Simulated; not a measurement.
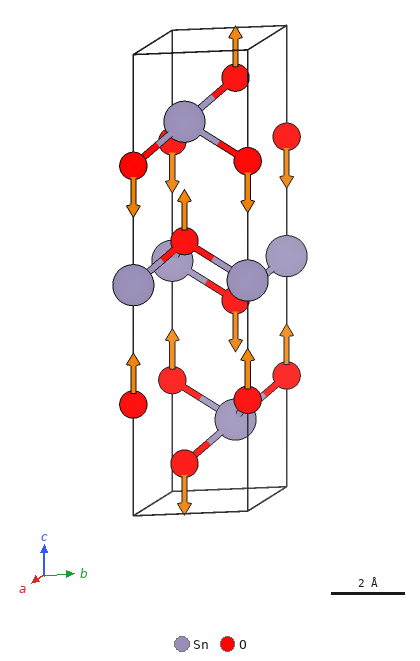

One vibrational mode of crystalline SnO₂ at the zone centre. Displacements are drawn as orange arrows; their common scale and sign are arbitrary. Style: ball-and-stick. Shown: the conventional cell (3 times the calculation's cell), slightly off an axis. Lengths and directions refer to the drawn axes.

These are results of DFT r2SCAN, scalar-relativistic, plane waves, PAW, not measurements. Set-up: plane-wave cutoff 500 eV; k-point mesh 12 × 12 × 12; occupations gaussian; smearing width 0.05 eV; no spin polarisation.

Frequencies are those without the non-analytic (LO–TO) term.

Q: Describe the mode and give its frequency.

A: This is the A₁g mode at 524 cm⁻¹, the highest optical level, Raman-active by symmetry. The Sn atoms stay at rest; all motion is along c; atoms of one kind move against one another, with no net shift of their sublattice.

Timing: the r2SCAN phonon run behind this took 53 s of wall time on 2 threads of Intel Xeon 6975P-C (Granite Rapids), with a peak memory of 1.5 GiB. The host was shared, and the program was a development build.
